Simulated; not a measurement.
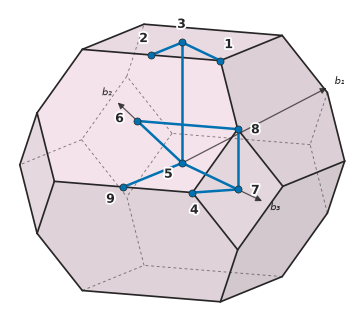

For BaO2, the geometry relaxed at a target pressure of 30 GPa with DFT PBE, scalar-relativistic, plane waves, PAW: the first Brillouin zone of a body-centred tetragonal lattice (tI; extended symbol tI2) is drawn with its special points numbered. Geometry calculated from the standardised cell; symmetry tolerance 0.002 Å.

a = 3.542 Å, b = 3.542 Å, c = 6.347 Å, α = 90.00°, β = 90.00°, γ = 90.00°.

Labels and path follow the convention of Hinuma et al. (2017), as computed by seekpath; the arrows show the directions of the reciprocal primitive vectors b₁, b₂, b₃, in which coordinates are given.

Give the label and coordinates of each numbered point.

Answer.
```csv
no.,label,coordinates
1,G,"(1/2, 1/2, −0.156)"
2,S,"(0.328, 0.672, −0.328)"
3,M,"(1/2, 1/2, −1/2)"
4,R,"(−0.156, 0.156, 1/2)"
5,Γ,"(0, 0, 0)"
6,N,"(0, 1/2, 0)"
7,X,"(0, 0, 1/2)"
8,P,"(1/4, 1/4, 1/4)"
9,S₀,"(−0.328, 0.328, 0.328)"
```

The run behind this (3 atoms in its input) took 19 s of wall time on one thread (processor not recorded). The program was a development build.
